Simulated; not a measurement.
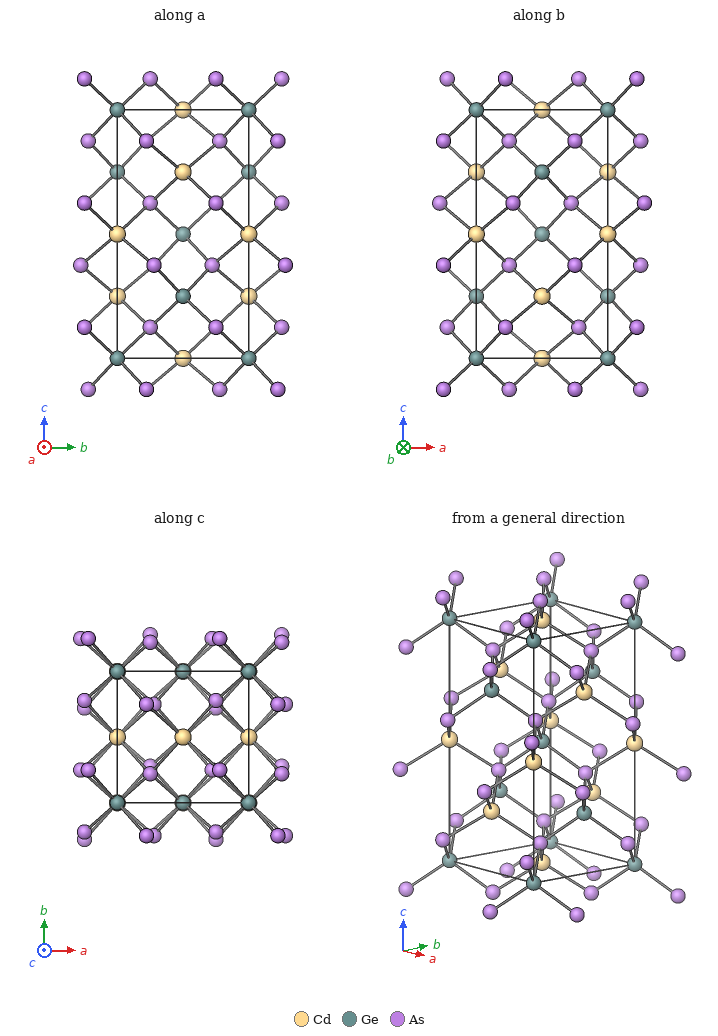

Drawn in the ball-and-stick manner and seen along the a axis, along the b axis, along the c axis and from a general direction. The edges of the conventional unit cell are marked. A few atoms beyond the faces are included.

Cell parameters: a = 5.98 Å, b = 5.98 Å, c = 11.30 Å, α = 90.00°, β = 90.00°, γ = 90.00°.

The composition is CdGeAs₂.

### State the lattice type.

Body-centred tetragonal.

### State the space group and its number.

I-42d (No. 122), with Cd on 4b, Ge on 4a and As on 8d.

### What is the coordination of Cd?

Each Cd has four As in a distorted tetrahedral arrangement at about 2.6 Å.

Starting structure: a structure listed in the Materials Project. Earlier steps of the study, as a rule a relaxation of our own, may have changed the cell and positions, so they can lie some per cent off the listed ones. It was run through an electronic-structure code as a DFT input.

The r2SCAN single point behind this (8 atoms in its input) took 35 s of wall time on 2 threads of AMD EPYC 7R13 (Zen 3), with a peak memory of 1.5 GiB. The host was shared, and the program was a development build.
